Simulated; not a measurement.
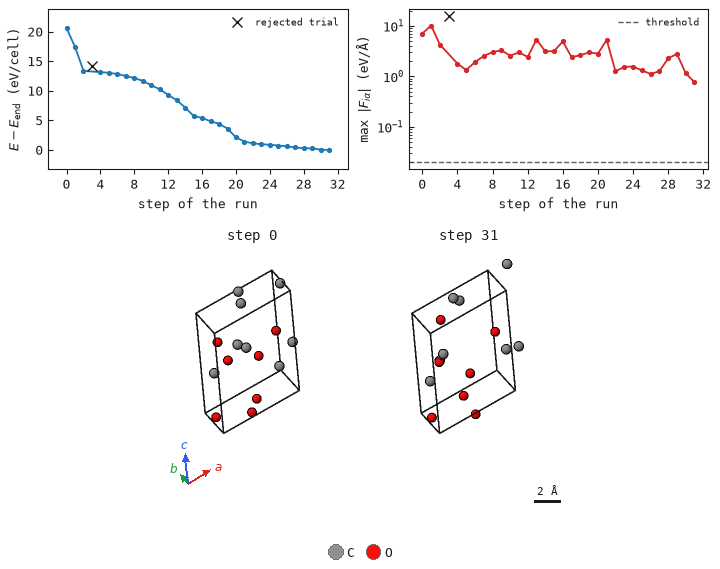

First and last geometry of a relaxation of a defect cell of composition C$_{8}$O$_{7}$ (cell charge +2) (started half-way along a vacancy jump, in the symmetry of that start), with the history of the run. The picture is a ball-and-stick view of the cell of the calculation, reduced to other axes, seen slightly off an axis. Lengths and directions refer to the drawn axes.

Theory: DFT PBEsol, scalar-relativistic, plane waves, PAW. Settings: plane-wave cutoff 420 eV; k-point mesh 4 × 4 × 4; occupations gaussian; smearing width 0.05 eV; no spin polarisation; atoms relaxed in a fixed cell; force threshold 0.02 eV/Å; at most 60 steps.

Did the run converge, and what did it change?

Answer. The run was cut off at its time limit before the relaxation converged, so the last structure is only a point on the way. After 30 accepted moves (31 points after the start) the energy has fallen by 20.602 eV per cell of the calculation. Largest force component: 7.1 eV/Å at the start, 0.77 eV/Å at the end. The line search rejected the trial step at point 3 of the run, counted from 0. The atom that moves furthest is a C atom (2.25 Å along [2 1 1]). Largest moves by element: C 2.25 Å, O 1.90 Å. The lattice vectors keep their values. Among the contacts that change: C–C 3.945 → 1.383 Å, C–C 3.945 → 1.480 Å, C–C 3.945 → 1.563 Å, C–O 1.904 → 1.149 Å. New near contacts form: C–C (3.95 → 1.38 Å), C–C (3.95 → 1.48 Å), C–C (3.95 → 1.56 Å), C–O (1.90 → 1.15 Å). The run took 17 min on 4 threads of Arm Neoverse V1, on a shared host, peak memory 1.1 GiB.

Limits of the set-up: the periodic images lie only 8.4 Å apart, so the values are limited by the cell's size; the cell is charged, on a uniform background, and energies carry no finite-size correction.
